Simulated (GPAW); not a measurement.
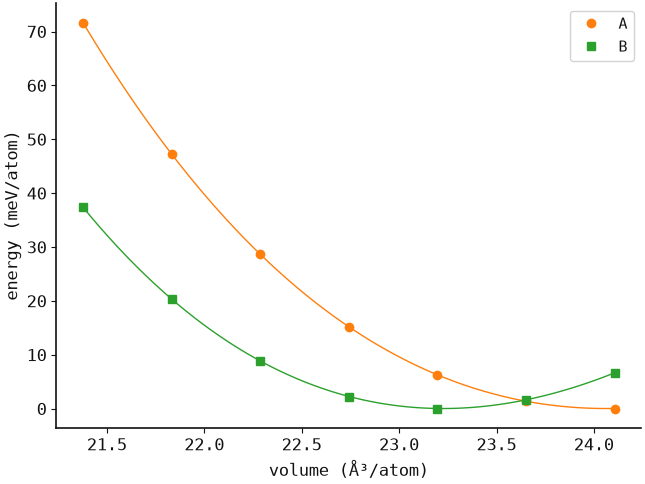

The figure compares two calculations of the energy against volume, each curve from its own zero. The first is for GaAs, space group P6_3mc (No. 186).

The cell holds 4 atoms.

How it was computed, with GPAW 26.7.0: PAW DFT in plane waves, on a grid or in atomic orbitals, no spin polarisation; energies at scaled volumes of the given cell, shape and fractions fixed, counted from the fit's minimum, third-order Birch-Murnaghan fit. Level: C09-vdW.

k mesh 6×6×3; occupations Fermi–Dirac; smearing width 0.05 eV; potentials GPAW PAW data sets (gpaw data 1.2.1); wave cutoff 600 eV; program settings basis pw.

In the second, the level changes from C09-vdW to optB88-vdW.

Question: Which of A and B is the second calculation, and what did the change do?

Answer: A. The equilibrium volume rises from 23.23 to 24.06 Å³/atom (+3.6 %) and the bulk modulus falls from 68.6 to 59.4 GPa (−13 %).

For C09-vdW, limits of the calculation: the atomic fractions, and in a volume scan the shape, are frozen while scaling, which makes layered, chain and framework solids too stiff.

For optB88-vdW, limits of the calculation: the fit and the printed pressures may not fully agree, or the minimum may lie near the end of the range; the atomic fractions, and in a volume scan the shape, are frozen while scaling, which makes layered, chain and framework solids too stiff.

V0 and the bulk modulus come from third-order Birch–Murnaghan fits.

Wall times with 4 atoms in the input: C09-vdW equation of state, 45 s on one thread of AMD EPYC 9R45 (Zen 5); optB88-vdW equation of state, 95 s on one thread of Intel Xeon Platinum 8488C (Sapphire Rapids). Each time covers all that its run computed. The hosts were shared with other jobs.
